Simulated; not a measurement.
## What a change does: single-point calculation on MgO

System: MgO (P3m1, 8 atoms in the cell).
Method of the first run: DFT PBE, scalar-relativistic, plane waves, PAW, PAW set soft_1, no spin polarisation.

The structure derives from a Materials Project entry. Text and figures count atoms from 1; the logs count them from 0 in places.

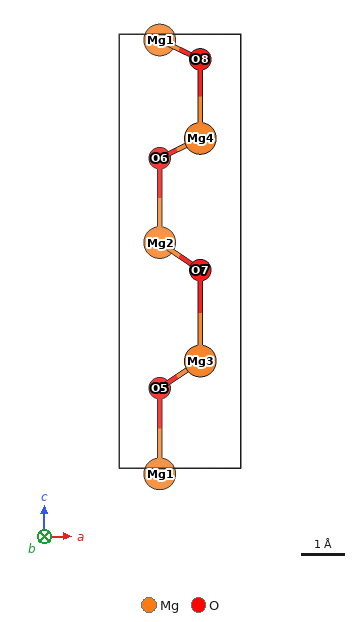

Figure 1. The input geometry (ball-and-stick view of the cell of the calculation, along the b axis; atoms are numbered from 1 in the order of the input). An atom can appear more than once, as a periodic image.

### Input, the first run
```yaml
crystal:
  lattice:
    - [3.3152851939, 0.0, 0.0]
    - [-1.657642597, 2.8711211987, 0.0]
    - [0.0, 0.0, 10.2430960635]
  atoms:
    - { symbol: Mg, position: [0.3333333333, 0.6666666667, -0.013437129] }
    - { symbol: Mg, position: [0.3333333333, 0.6666666667, 0.51975596] }
    - { symbol: Mg, position: [0.6666666667, 0.3333333333, 0.2466290432] }
    - { symbol: Mg, position: [0.6666666667, 0.3333333333, 0.7596897878] }
    - { symbol: O, position: [0.3333333333, 0.6666666667, 0.1841303809] }
    - { symbol: O, position: [0.3333333333, 0.6666666667, 0.7141507881] }
    - { symbol: O, position: [0.6666666667, 0.3333333333, 0.4562811051] }
    - { symbol: O, position: [0.6666666667, 0.3333333333, 0.9420000639] }
basis:
  ecutwfc: 520.0
kpoints:
  mp_grid: { grid: [9, 9, 4] }
hamiltonian:
  xc: pbe
  pseudopotentials: { kind: paw, paw: { folder: soft_1 } }
scf:
  occupations: { method: gaussian, width: 0.05 }
output:
  forces: true
  stress: true
  eigenvalues: true
```

Launched with:
```bash
dft run input.yaml --threads 2 --pin off --max-ram 4096MiB --backend cpu --events-out ev --progress --plain --runs-dir out
```

Hardware: 2 threads of Arm Neoverse N1, 98 GiB of memory available, shared host.

### Output, shortened to warnings, some set-up lines, iterations and results (the first run)
```
Basis set: ecut = 520 eV, 2619 PW (Γ), exchange–correlation on 50×50×160 points (8 copies of the dense FFT grid, shifted against one another)
Symmetry: 6 space group operations
k-points: 43 of 324 (time reversal used)
Initial density: superposition of atomic densities (chi_scale 0.1, normalization cell, long waves kept (reshape's long-wave potential 0.19 eV rms))
[...]
SCF iter   1: F=—  HF=-9976.321722 eV  |F-HF|=—  |Δ(HF+E_count)|=         —  Δρ=6.92e-2  dr2=3.87e0  ethr=3.10e-3  ⟨swp⟩=6.9  Hψ=7863  notcnv=0  defer=3
SCF iter   2: F=—  HF=-9975.749230 eV  |F-HF|=—  |Δ(HF+E_count)|=   5.72e-1  Δρ=3.61e-2  dr2=1.28e0  ethr=3.10e-3  ⟨swp⟩=2.2  Hψ=3347  notcnv=0  defer=157
SCF iter   3: F=—  HF=-9975.706169 eV  |F-HF|=—  |Δ(HF+E_count)|=   4.31e-2  Δρ=6.37e-3  dr2=5.54e-2  ethr=2.00e-3  ⟨swp⟩=3.0  Hψ=2956  notcnv=0  defer=157
SCF iter   4: F=—  HF=-9975.719809 eV  |F-HF|=—  |Δ(HF+E_count)|=   1.36e-2  Δρ=1.60e-3  dr2=1.95e-3  ethr=8.65e-5  ⟨swp⟩=2.0  Hψ=2354  notcnv=0  defer=157
SCF iter   5: F=—  HF=-9975.722762 eV  |F-HF|=—  |Δ(HF+E_count)|=   2.95e-3  Δρ=4.22e-4  dr2=1.01e-4  ethr=3.05e-6  ⟨swp⟩=2.0  Hψ=2935  notcnv=0  defer=31
SCF iter   6: F=—  HF=-9975.722846 eV  |F-HF|=—  |Δ(HF+E_count)|=   8.40e-5  Δρ=9.67e-5  dr2=6.30e-6  ethr=1.58e-7  ⟨swp⟩=2.0  Hψ=2884  notcnv=0  defer=31
SCF iter   7: F=—  HF=-9975.722864 eV  |F-HF|=—  |Δ(HF+E_count)|=   1.79e-5  Δρ=2.76e-5  dr2=4.20e-7  ethr=9.85e-9  ⟨swp⟩=2.0  Hψ=2871  notcnv=0  defer=31
SCF iter   8: F=-9975.722864 eV  HF=-9975.722864 eV  |F-HF|=6.25e-9  |Δ(HF+E_count)|=   1.37e-7  Δρ=5.84e-6  dr2=2.46e-8  ethr=1.56e-10  ⟨swp⟩=9.7  Hψ=7573  notcnv=0
SCF 1 converged in 8 iterations: F = -9975.722864 eV  dr2 = 2.46e-8
SCF converged after 8 iterations
Free energy (F): -9975.722864 eV
Harris-Foulkes:  -9975.722864 eV  (|F-HF|=6.25e-9)
Internal energy: -9975.722864 eV  (E = F + TS)
E sigma→0 (E₀):  -9975.722864 eV
Fermi energy:    6.300221 eV
--- Per-component energies (eV) ---
  E_band       = -1363.102092
  E_kinetic    = 965.491071
  E_local      = -8006.504842  (includes V_loc(G=0)·N_el)
  E_nonlocal   = 988.636940
  E_hartree    = 2771.053482
  E_xc         = -398.989758
  E_vxc        = -510.712139  (∫ρ·V_xc dr)
  E_paw        = -1852.775919  (= ΣΔE_a)
  E_vpaw       = -342.120801  (= ΣTr[D̂ρ^β])
  E_aug_tail   = 0.000834  (compensation charges beyond the density's cutoff)
  E_ewald      = -4442.634671
  E_smearing   = -0.000000  (= −TS)
  E_closure    = -0.000000  (closes the sum)
  Σ components = -9975.722864   (vs F -9975.722864, Δ=0.00e0)
--- Forces (eV/Å), atoms counted from 1 ---
  atom   1  Mg     0.00000000    -0.00000000     0.91494296
  atom   2  Mg     0.00000000    -0.00000000    -1.01715076
  atom   3  Mg     0.00000000     0.00000000     0.04272726
  atom   4  Mg     0.00000000     0.00000000    -0.87762608
  atom   5  O      0.00000000     0.00000000     0.62955048
  atom   6  O     -0.00000000    -0.00000000    -0.52955339
  atom   7  O     -0.00000000     0.00000000     0.06228015
  atom   8  O      0.00000000     0.00000000     0.77464429
  max |Σ_I F_I| component: 1.85e-4 eV/Å
--- Stress (GPa, compression-positive) ---
        0.564628       0.000000      -0.000000
        0.000000       0.564628      -0.000000
       -0.000000      -0.000000       1.606563
  P = ⅓ Tr σ = 0.9119 GPa (9.119 kbar)
```

The second run used a changed input.

### The two runs side by side

```csv
quantity,the first run,the second run
outcome,converged,converged
free energy per atom (eV),−1246.9654,−1246.9638
gap on the mesh (eV),3.30,3.30
pressure (GPa),0.91,0.91
largest force (eV/Å),1.017,1.017
SCF iterations,8,8
irreducible k-points,43,43
plane waves at Γ,2619,1955
wall time (shared host),18 s,12 s
```

Which change of the input explains these differences?

The change (lines with − go, lines with + come):
```diff
-basis:
-  ecutwfc: 520.0
```

The free energy of the second run is 1.5 meV per atom higher, which measures how much it depends on this numerical setting. More plane waves can only lower the energy of a fixed Hamiltonian, so the higher cutoff gives the lower value. The number of SCF iterations is the same. The plane waves at Γ go from 2619 to 1955.

### Output, shortened to warnings, some set-up lines, iterations and results (the second run)
```
Basis set: ecut = 420 eV, 1955 PW (Γ), exchange–correlation on 48×48×144 points (8 copies of the dense FFT grid, shifted against one another)
Symmetry: 6 space group operations
k-points: 43 of 324 (time reversal used)
Initial density: superposition of atomic densities (chi_scale 0.1, normalization cell, long waves kept (reshape's long-wave potential 0.19 eV rms))
[...]
SCF iter   1: F=—  HF=-9976.315082 eV  |F-HF|=—  |Δ(HF+E_count)|=         —  Δρ=6.92e-2  dr2=3.87e0  ethr=3.10e-3  ⟨swp⟩=6.9  Hψ=7792  notcnv=0  defer=3
SCF iter   2: F=—  HF=-9975.739292 eV  |F-HF|=—  |Δ(HF+E_count)|=   5.76e-1  Δρ=3.61e-2  dr2=1.28e0  ethr=3.10e-3  ⟨swp⟩=2.2  Hψ=3346  notcnv=0  defer=157
SCF iter   3: F=—  HF=-9975.694362 eV  |F-HF|=—  |Δ(HF+E_count)|=   4.49e-2  Δρ=6.34e-3  dr2=5.50e-2  ethr=2.00e-3  ⟨swp⟩=3.0  Hψ=2955  notcnv=0  defer=157
SCF iter   4: F=—  HF=-9975.707948 eV  |F-HF|=—  |Δ(HF+E_count)|=   1.36e-2  Δρ=1.58e-3  dr2=1.91e-3  ethr=8.59e-5  ⟨swp⟩=2.0  Hψ=2354  notcnv=0  defer=157
SCF iter   5: F=—  HF=-9975.710866 eV  |F-HF|=—  |Δ(HF+E_count)|=   2.92e-3  Δρ=4.15e-4  dr2=1.00e-4  ethr=2.98e-6  ⟨swp⟩=2.0  Hψ=2861  notcnv=0  defer=31
SCF iter   6: F=—  HF=-9975.710954 eV  |F-HF|=—  |Δ(HF+E_count)|=   8.79e-5  Δρ=9.37e-5  dr2=6.15e-6  ethr=1.56e-7  ⟨swp⟩=2.0  Hψ=2884  notcnv=0  defer=31
SCF iter   7: F=—  HF=-9975.710707 eV  |F-HF|=—  |Δ(HF+E_count)|=   2.46e-4  Δρ=2.86e-5  dr2=4.74e-7  ethr=9.62e-9  ⟨swp⟩=2.0  Hψ=2871  notcnv=0  defer=31
SCF iter   8: F=-9975.710708 eV  HF=-9975.710708 eV  |F-HF|=1.93e-8  |Δ(HF+E_count)|=   1.45e-7  Δρ=6.18e-6  dr2=2.99e-8  ethr=1.56e-10  ⟨swp⟩=9.7  Hψ=7366  notcnv=0
SCF 1 converged in 8 iterations: F = -9975.710708 eV  dr2 = 2.99e-8
SCF converged after 8 iterations
Free energy (F): -9975.710708 eV
Harris-Foulkes:  -9975.710708 eV  (|F-HF|=1.93e-8)
Internal energy: -9975.710708 eV  (E = F + TS)
E sigma→0 (E₀):  -9975.710708 eV
Fermi energy:    6.299834 eV
--- Per-component energies (eV) ---
  E_band       = -1363.045085
  E_kinetic    = 965.881694
  E_local      = -8006.586090  (includes V_loc(G=0)·N_el)
  E_nonlocal   = 988.275716
  E_hartree    = 2771.077247
  E_xc         = -399.094717
  E_vxc        = -510.847547  (∫ρ·V_xc dr)
  E_paw        = -1852.632431  (= ΣΔE_a)
  E_vpaw       = -341.924877  (= ΣTr[D̂ρ^β])
  E_aug_tail   = 0.002544  (compensation charges beyond the density's cutoff)
  E_ewald      = -4442.634671
  E_smearing   = -0.000000  (= −TS)
  E_closure    = 0.000000  (closes the sum)
  Σ components = -9975.710708   (vs F -9975.710708, Δ=0.00e0)
--- Forces (eV/Å), atoms counted from 1 ---
  atom   1  Mg     0.00000000    -0.00000000     0.91531624
  atom   2  Mg     0.00000000    -0.00000000    -1.01739014
  atom   3  Mg    -0.00000000     0.00000000     0.04306268
  atom   4  Mg    -0.00000000     0.00000000    -0.87815816
  atom   5  O      0.00000000     0.00000000     0.62970974
  atom   6  O     -0.00000000    -0.00000000    -0.52909255
  atom   7  O      0.00000000     0.00000000     0.06173286
  atom   8  O      0.00000000     0.00000000     0.77468348
  max |Σ_I F_I| component: 1.36e-4 eV/Å
--- Stress (GPa, compression-positive) ---
        0.566905       0.000000      -0.000000
        0.000000       0.566905      -0.000000
       -0.000000      -0.000000       1.607617
  P = ⅓ Tr σ = 0.9138 GPa (9.138 kbar)
```
